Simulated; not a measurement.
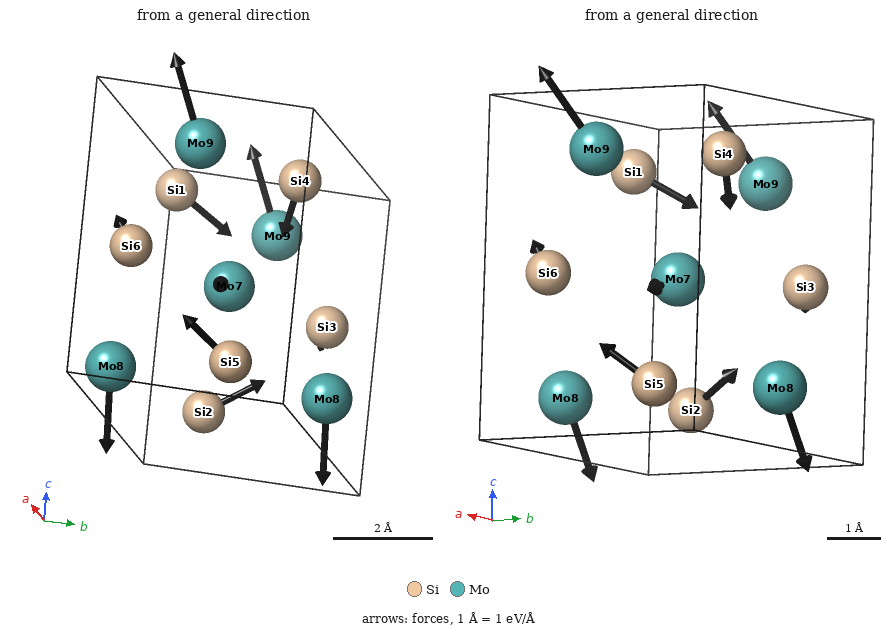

The crystal in a spheres-only representation, seen from two general directions. Thin lines show the cell (the run's own, in a reduced setting), with boundary atoms drawn in all their periodic places. The arrows are the computed forces on the atoms.

System: Si$_{2}$Mo. Theory: DFT r2SCAN, scalar-relativistic, plane waves, PAW. Numerical settings: a basis cut at 500 eV, k-points about 0.15 Å⁻¹ apart, Gaussian smearing of 0.03 eV, no spin polarisation.

### Do the forces show a relaxed structure?

No. The atoms still feel forces of up to about 1.5 eV/Å, far above a usual threshold of 0.01 to 0.03 eV/Å.

Source of the structure: a structure listed in the Materials Project. The cell was then strained or its atoms displaced on purpose. It was run through an electronic-structure code as a DFT input.

Run time: the r2SCAN single point behind this (9 atoms in its input) needed 8.1 min of wall time on 2 threads of Intel Xeon at 2.5 GHz (Skylake/Cascade Lake), with a peak memory of 2.1 GiB. The host was shared with other jobs. The program was a development build.
